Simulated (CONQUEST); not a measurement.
## Density-of-states run of SnO₂

SnO₂ (P4₂/mnm, 6 atoms in the cell), computed with Kohn-Sham DFT of a periodic cell, PBEsol, PseudoDojo NC PBEsol, no spin polarisation (CONQUEST 1.3).

The structure derives from an entry of the Crystallography Open Database.

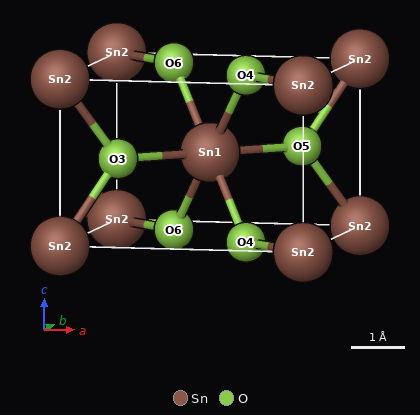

**Figure 1.** The input geometry (ball-and-stick view of the cell of the calculation, set on other vectors, seen slightly off an axis; atoms are numbered from 1 in the order of the input).

## Summary

```json
{"quantity": "outcome", "value": "converged"}
{"quantity": "space group (tolerance 0.01 Å)", "value": "P4₂/mnm (136)"}
{"quantity": "electrons treated", "value": "52"}
{"quantity": "free energy", "value": "−6071.1549 eV"}
{"quantity": "Fermi energy of the self-consistent step", "value": "−6.265 eV"}
{"quantity": "gap on the k-point mesh", "value": "0.85 eV"}
{"quantity": "hardware", "value": "1 thread of AMD EPYC (Zen 5), 16 GiB of memory available, shared host"}
{"quantity": "wall time", "value": "14 s"}
{"quantity": "peak memory", "value": "0.39 GiB"}
```

## Remarks

Points of doubt noted for this run: output prints bohr positions as angstrom; small atomic basis.

## Input
```
IO.Title SnO2
IO.Coordinates coords.dat
IO.FractionalAtomicCoords T
IO.Iprint 2
IO.Iprint_init 1
General.NumberOfSpecies 2
General.PseudopotentialType hamann
General.DistanceUnits A
AtomMove.TypeOfRun static
AtomMove.FullStress T
Grid.GridCutoff 100
DM.SolutionMethod diagon
Diag.MPMesh T
Diag.GammaCentred T
Diag.MPMeshX 5
Diag.MPMeshY 4
Diag.MPMeshZ 4
Diag.kT 0.00099223
minE.SCTolerance 1e-6
SC.MaxIters 100
IO.AtomChargeOutput T
IO.writeDOS T
IO.write_proj_DOS T
%block ChemicalSpeciesLabel
1 118.710 Sn
2 16.000 O
%endblock
```

Launched with:
```bash
Conquest, then PostProcessCQ with the Process lines added to Conquest_input
```

## Output
```
Simulation cell dimensions:     3.1865 A  x     4.7380 A  x     4.7380 A

      Atomic coordinates (A )
         Atom         X         Y         Z  Species
            1    3.0108    4.4768    4.4768        1
            2    0.0000    0.0000    0.0000        1
            3    3.0108    1.7271    1.7271        2
            4    0.0000    6.2039    2.7496        2
            5    3.0108    7.2264    7.2264        2
            6    0.0000    2.7496    6.2039        2

         Monkhorst-Pack mesh:   5 x   4 x   4 gamma-centred
        This calculation includes non-local pseudopotentials,
         with a maximum core radius of      7.49378415

    Job title: SnO2
    Job to be run: static calculation

    Ground state search:
      Support functions represented with PAO basis
      1:1 PAO to SF mapping
      Non-spin-polarised electrons
      Solving for the K matrix using diagonalisation
      Using Fermi-Dirac smearing

    Integration grid size:     32 x   48 x   48

    Integration grid spacing:  0.100 A  x 0.099 A  x 0.099 A

    Number of species:  2
    --------------------------------------------------------
    |   #  mass (au)  Charge (e)  SF Rad (A )  NSF  Label  |
    --------------------------------------------------------
    |   1    118.710      14.000        4.083   14  Sn     |
    |   2     16.000       6.000        2.689    9  O      |
    --------------------------------------------------------
          SCF tolerance:                 0.00000100
          SCF iterations:               100

    LibXC version:  6. 2. 2
    Using the GGA functional Perdew, Burke & Ernzerhof SOL
    Using the GGA functional Perdew, Burke & Ernzerhof SOL

           radial cut-off to be used is taken to be max PAO cut-off radius for this species:    7.493784

           greatest ang. mom. for making density from PAOs:  2

           radial cut-off to be used is taken to be max PAO cut-off radius for this species:    4.856058

           greatest ang. mom. for making density from PAOs:  2
    Minimum blocs/proc is     1152. Maximum blocs/proc is     1152
    set_atom_dens: In set_atomic_density, electrons :      52.000000000000
 matrix_size & matrix_size_padH =           64          64

    Screened ion int: energy:    -170.220355778543 Ha

    new_SC_potl: Starting.  Tolerance:  0.10000E-05

    PulayMixSC: Starting Pulay mixing, A_up =  0.500 A_dn =  0.500
    PulayMixSC: Spin non-polarised calculation.
          Harris-Foulkes Energy            :      -223.334131542847047 Ha
          (TS=0 as O(N) or entropic contribution is negligible)
          DFT Total Energy                 :      -222.801517661376806 Ha
          Total number of electrons        :        52.000000000000306
    PulayMixSC: Pulay iteration     1 residual:              0.68858E-02
          Harris-Foulkes Energy            :      -223.129817211086447 Ha
          GroundState Energy (E-(1/2)TS)   :      -223.129817217985163 Ha
          Free Energy (E-TS)               :      -223.129817224883880 Ha
          DFT Total Energy                 :      -223.085642481518448 Ha
          Total number of electrons        :        52.000005587719890
    PulayMixSC: Pulay iteration     2 residual:              0.28491E-02
          Harris-Foulkes Energy            :      -223.112174392698819 Ha
          (TS=0 as O(N) or entropic contribution is negligible)
          DFT Total Energy                 :      -223.110702164549593 Ha
          Total number of electrons        :        52.000008098365754
    PulayMixSC: Pulay iteration     3 residual:              0.89375E-03
          Harris-Foulkes Energy            :      -223.110852420922072 Ha
          (TS=0 as O(N) or entropic contribution is negligible)
          DFT Total Energy                 :      -223.110808169105127 Ha
          Total number of electrons        :        52.000012954248575
    PulayMixSC: Pulay iteration     4 residual:              0.65186E-04
          Harris-Foulkes Energy            :      -223.110830215844572 Ha
          (TS=0 as O(N) or entropic contribution is negligible)
          DFT Total Energy                 :      -223.110824293373383 Ha
          Total number of electrons        :        52.000012747812427
    PulayMixSC: Pulay iteration     5 residual:              0.25164E-04
          Harris-Foulkes Energy            :      -223.110827890837470 Ha
          (TS=0 as O(N) or entropic contribution is negligible)
          DFT Total Energy                 :      -223.110827664082308 Ha
          Total number of electrons        :        52.000012829391032
    PulayMixSC: Pulay iteration     6 residual:              0.50945E-05
          Harris-Foulkes Energy            :      -223.110827793998055 Ha
          (TS=0 as O(N) or entropic contribution is negligible)
          DFT Total Energy                 :      -223.110827793496668 Ha
          Total number of electrons        :        52.000012816023890
    PulayMixSC: Pulay iteration     7 residual:              0.34824E-06
    PulayMixSC: Reached SCF tolerance of  0.34824E-06 after      7 iterations
      | Number of electrons      =        52.000013
      |* band energy as 2Tr[K.H] =       -36.145989008594469 Ha
      |  screened ion-ion energy =      -170.220355778542910 Ha
      |  Ha correction           =        -0.353108839406795 Ha
      |  XC correction           =       -16.391361768366522 Ha
      |* Harris-Foulkes energy   =      -223.110827793998055 Ha
      |* DFT total energy        =      -223.110827793496668 Ha
      |  estimated accuracy      =        -0.000000000501387 Ha
    get_E_and_F: Change in energy during last step of electronic optimisation:  0.96839E-07

    BIBLIOGRAPHY: Please consider citing the following references in the conquest.bib file

    CONQUEST:         Bowler2002pt, Miyazaki2004, Nakata2020
    Basis:            Bowler2019
    DM:               Bowler:2006xr
    Pseudopotentials: Hamann2013, Bowler2019
    XC references from LibXC:
```

## File coords.dat
```
    3.1865000000     0.0000000000     0.0000000000
    0.0000000000     4.7380000000     0.0000000000
    0.0000000000     0.0000000000     4.7380000000
6
  0.5000000000   0.5000000000   0.5000000000 1 T T T
  0.0000000000   0.0000000000   0.0000000000 1 T T T
  0.5000000000   0.1929000000   0.1929000000 2 T T T
  0.0000000000   0.6929000000   0.3071000000 2 T T T
  0.5000000000   0.8071000000   0.8071000000 2 T T T
  0.0000000000   0.3071000000   0.6929000000 2 T T T
```

## File PostProcessCQ.log
```
CONQUEST charge density conversion and STM image simulation

D. R. Bowler (UCL) and A. Nakata (NIMS)

  Creating projected density of states (pDOS); also generating DOS

  Calculating density of states (DOS)
    Reading k-points from eigenvalues file, not setting from input file
    Fermi level:     -0.23024 Ha   (=    -6.265 eV)
  Reading bands between   -0.100E+13Ha and    0.100E+13Ha
  Bands     1 to    64 were written out by CONQUEST
  DOS lower limit set by user:     -1.03020 Ha
  DOS upper limit set by user:      0.26980 Ha
  Sigma set by user:     0.002000 Ha
  Dividing DOS into   501 bins of width     0.002632 Ha
 iDOS_low is    1.3124999999999996
  DOS between      -1.038 Ha and Ef integrates to       49.318 electrons
  DOS between      -1.038 Ha and       0.278 Ha integrates to       70.368 electrons

  Calculating projected density of states (DOS)
    Resolving in l
    Producing pDOS for all atoms in cell
  Opening block file: hilbert_make_blk.dat
  Original run on        1 processors
  Results of integrating pDOS between      -1.038 and       0.278 Ha (electrons per atom).
       Atom       Total        l=0        l=1        l=2
          1      11.661      0.986      1.247      9.428
          2      11.661      0.986      1.247      9.428
          3       6.499      1.691      4.792      0.016
          4       6.499      1.691      4.792      0.016
          5       6.499      1.691      4.792      0.016
          6       6.499      1.691      4.792      0.016
  Integrated pDOS:      49.318 electrons
```

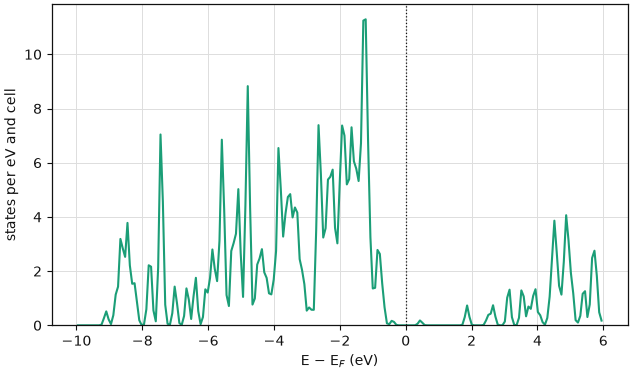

**Figure 2.** Density of states from the levels on the mesh of the run, whose fine structure reflects that mesh, with energies from the Fermi level of the run. At the top of the window the curve may fall because the computed bands end.

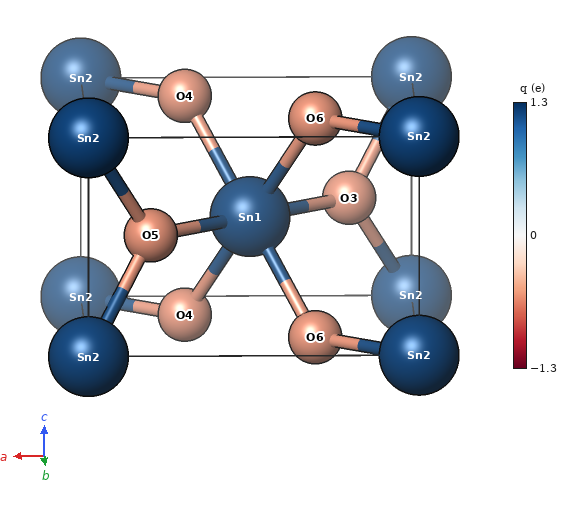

**Figure 3.** Mulliken charges, as the colour of each atom (ball-and-stick view of the cell of the calculation, set on other vectors, seen at an oblique angle; atoms are numbered from 1 in the order of the input). By element: Sn +1.21 and O −0.60 e.
